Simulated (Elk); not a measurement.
Structure data:

```
Ba S
1.0
     6.34463    0.00000    0.00000
     0.00000    6.34463    0.00000
     0.00000    0.00000    6.34463
Ba S
4 4
Direct
  0.00000 0.00000 0.00000
  0.00000 0.50000 0.50000
  0.50000 0.00000 0.50000
  0.50000 0.50000 0.00000
  0.50000 0.00000 0.00000
  0.50000 0.50000 0.50000
  0.00000 0.00000 0.50000
  0.00000 0.50000 0.00000
```

Question: Give a crystallographic description of this input.

Answer: It has the composition BaS. The structure has Fm-3m (No. 225) symmetry and a face-centred cubic lattice. The prototype is rock salt (NaCl type). Atoms per cell: 8 (4 Ba, 4 S). Ba is coordinated by six S in an octahedral arrangement at 3.17 Å. About every S there are six Ba in an octahedral arrangement at 3.17 Å. The bonds build a three-dimensional framework.

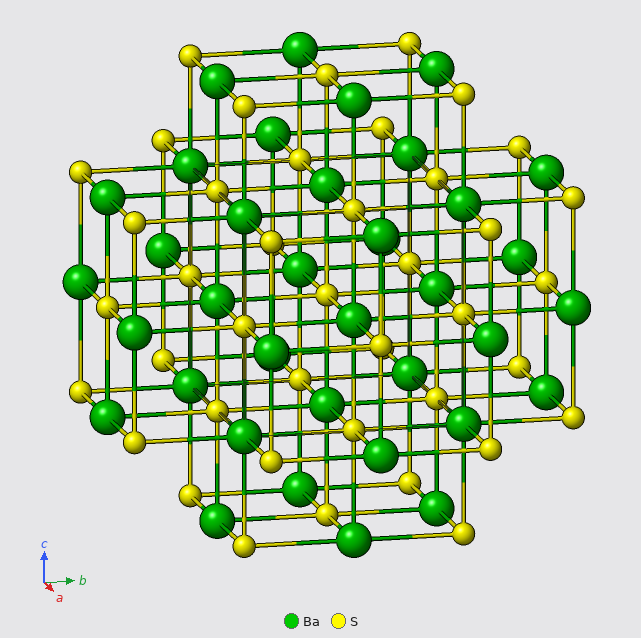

Ball-and-stick drawing of the structure, looking slightly off an axis. The edges of the conventional unit cell are marked. Bonds that leave the box are completed with the atoms at their other ends. Colours: barium green, sulfur yellow.

The model was built from a structure as deposited in the Crystallography Open Database. The cell was then strained or its atoms displaced on purpose. It was run through Elk as a DFT input.

Time and hardware: the Elk run behind this (2 atoms in its input) needed 21 s on one thread of Arm Neoverse N1. Command: `OMP_NUM_THREADS=1 elk`. The host was shared with other jobs.
